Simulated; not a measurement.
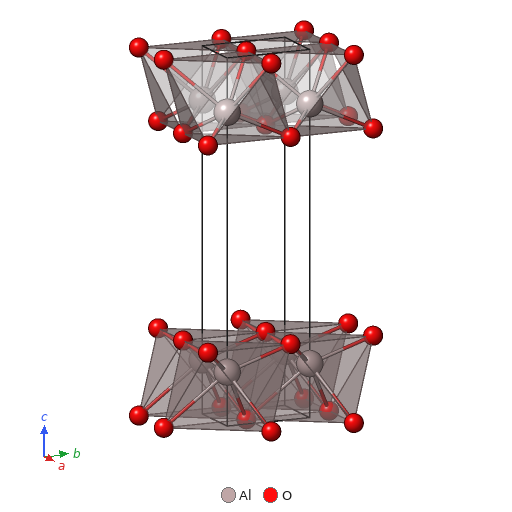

System: Al₂O₃, space group P-6m2 (No. 187). The picture shows the cell.

The given structure:
```xyz
5
Lattice="2.8381 0.0000 0.0000 -1.4191 2.4579 0.0000 0.0000 0.0000 9.3399" Properties=species:S:1:pos:R:3 pbc="T T T"
Al    0.0000    0.0000    1.3726
Al    0.0000    0.0000    7.9673
O     0.0000    1.6386    2.0401
O     1.4191    0.8193    0.0000
O     0.0000    1.6386    7.2999
```

Calculation: all atoms of one element of a crystal moved along a line, all else fixed, by plane-wave density functional theory with PAW datasets, free energies less that of the undisturbed cell; scalar-relativistic. Level: LDA, no spin polarisation.

wave cutoff 420 eV; k mesh 12×12×4; occupations Gaussian; smearing width 0.05 eV; k shift (0, 0, 0) (mesh steps); start relaxed; moved element O; direction (0, 0, 1) (Cartesian unit vector).

The points at displacement −0.225, −0.075, 0.15 and 0.3 follow from computed ones by symmetry.

Predict the energy change and force along the direction (sum over moved atoms) against displacement. The displacement takes the values −0.3000, −0.2250, −0.1500, −0.0750, 0.0000, 0.0375, 0.0750, 0.1125, 0.1500, 0.1875, 0.2250, 0.2625, 0.3000 Å.

The energy rises on both sides of the starting structure, which is therefore a minimum along this path. The energy change is 1.68 eV/cell at displacement −0.3000 Å and 1.68 eV/cell at 0.3000 Å; the lowest computed point is at displacement 0.0000 Å (0.00 eV/cell). The force along the direction (sum over moved atoms) falls from 10.6 eV/Å at displacement −0.3000 Å to −10.6 eV/Å at 0.3000 Å, and changes sign near 0.000 Å. The harmonic force constant k (E = k x²/2 near the start) is 39.2 eV/Å².

| displacement (Å) | energy change (eV/cell) | force along the direction (sum over moved atoms) (eV/Å) |
| --- | --- | --- |
| −0.3000 | 1.68 | 10.6 |
| −0.2250 | 0.97 | 8.4 |
| −0.1500 | 0.44 | 5.7 |
| −0.0750 | 0.11 | 2.9 |
| 0.0000 | 0.00 | 0.0 |
| 0.0375 | 0.03 | −1.5 |
| 0.0750 | 0.11 | −2.9 |
| 0.1125 | 0.25 | −4.4 |
| 0.1500 | 0.44 | −5.7 |
| 0.1875 | 0.68 | −7.1 |
| 0.2250 | 0.97 | −8.4 |
| 0.2625 | 1.30 | −9.5 |
| 0.3000 | 1.68 | −10.6 |

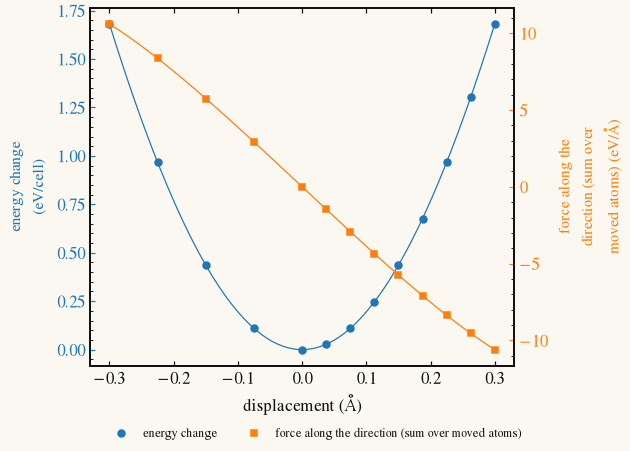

Timing: 9 of the runs behind this (LDA single point; inputs of 5 atoms) took 6.8 to 10 s of wall time each (median 7.3 s), on one thread of Intel Xeon Platinum 8259CL (Skylake/Cascade Lake). Launch command: `dft run input.yaml --threads 1 --pin off --max-ram 2560MiB --backend cpu --events-out ev --progress --plain --runs-dir out`. The hosts were shared with other jobs. The program was a development build.
